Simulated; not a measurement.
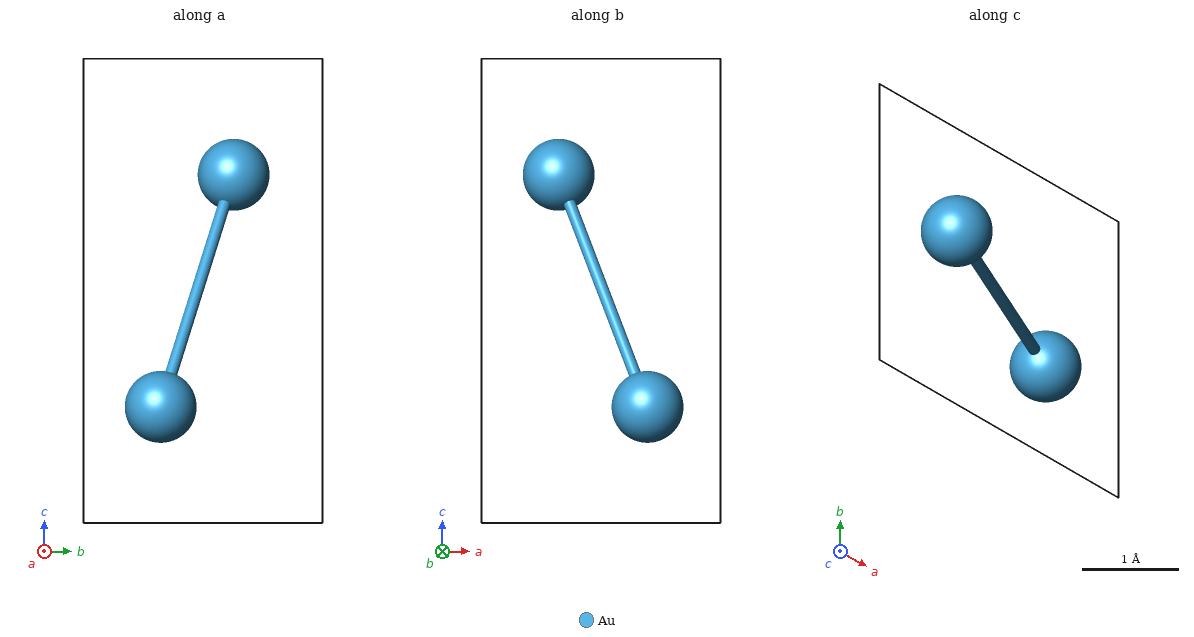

The figure gives a ball-and-stick picture of the atoms, viewed along the a axis, along the b axis and along the c axis. The unit cell is drawn as a box.

The box has a = 2.90 Å, b = 2.90 Å, c = 4.88 Å, α = 90.00°, β = 90.00°, γ = 120.00°.

> Determine the atoms per cell.

2 (gold), counting shared atoms by their share.

> How do the bonded atoms link up through the crystal?

The bonds build a three-dimensional framework.

> What is the undistorted parent?

Strictly the space group is P2_1/m (No. 11, within 0.01 Å). It is a distorted form of a primitive hexagonal structure, space group P6_3/mmc (No. 194) within 0.25 Å: hexagonal close-packed (Mg type).

Starting structure: a structure as deposited in the Crystallography Open Database. The cell was then strained or its atoms displaced on purpose. It went into a calculation with the program.

The r2SCAN single point behind this (2 atoms in its input) took 40 s of wall time on one thread of AMD EPYC 9R45 (Zen 5), with a peak memory of 1 GiB. The host was shared, so the time is rough. The program was a development build.
